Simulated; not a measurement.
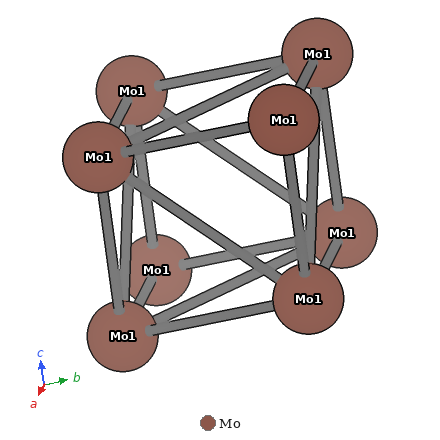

The system is Mo (Fm-3m, No. 225; 1 atom in the cell); the picture shows the reference structure. The cell is strained homogeneously, by one strain along x and y and another along z, with fractional coordinates fixed (x, y and z along the cube axes). First axis: strain along x and y. Second axis: strain along z. The scan uses a 5 × 5 grid. Energies are in meV/atom, from the lowest grid point. The reference cell is the one listed in the database, not relaxed at this level. All numbers below come from DFT PBE, scalar-relativistic, plane waves, PAW. Settings: cutoff 420 eV, k-mesh 20×20×20, gaussian smearing 0.15 eV, no spin polarisation.

Its coordinates:

```yaml
crystal:
  lattice:
    - [0.00000, 2.01500, 2.01500]
    - [2.01500, 0.00000, 2.01500]
    - [2.01500, 2.01500, 0.00000]
  atoms:
    - { symbol: Mo, position: [0.00000, 0.00000, 0.00000] }
```

Range: strain along x and y from −8 to 8 %; strain along z from −8 to 8 %.

### Predict the map.

The lowest grid point is at strain along x and y = 4 %, strain along z = −8 %. It lies at the edge of the scanned range, so the true minimum may lie outside. The energy also falls towards the edge at strain along x and y = −4 %, strain along z = 8 % (44 meV/atom above the lowest), where a further well may lie outside the range. The highest grid point, strain along x and y = −8 %, strain along z = −8 %, lies 828 meV/atom above the lowest.

| strain along z ↓, strain along x and y → | −8 | −4 | 0 | 4 | 8 |
| --- | --- | --- | --- | --- | --- |
| 8 | 87 | 44 | 172 | 413 | 724 |
| 4 | 194 | 72 | 128 | 302 | 553 |
| 0 | 351 | 133 | 101 | 194 | 378 |
| −4 | 560 | 229 | 89 | 90 | 203 |
| −8 | 828 | 359 | 97 | 0 | 34 |

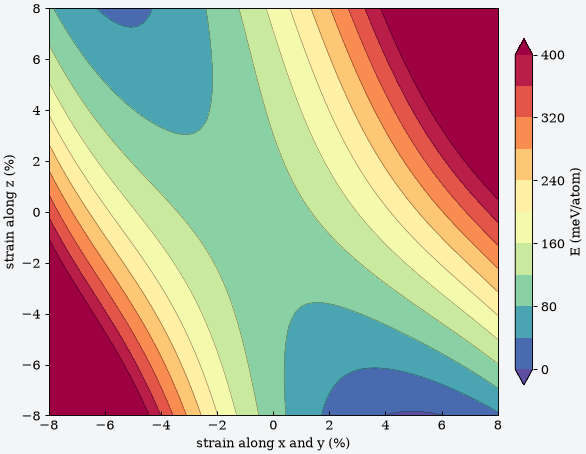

In the figure: filled contours, one colour for all values above the top of the scale. Between grid points the surface is interpolated.
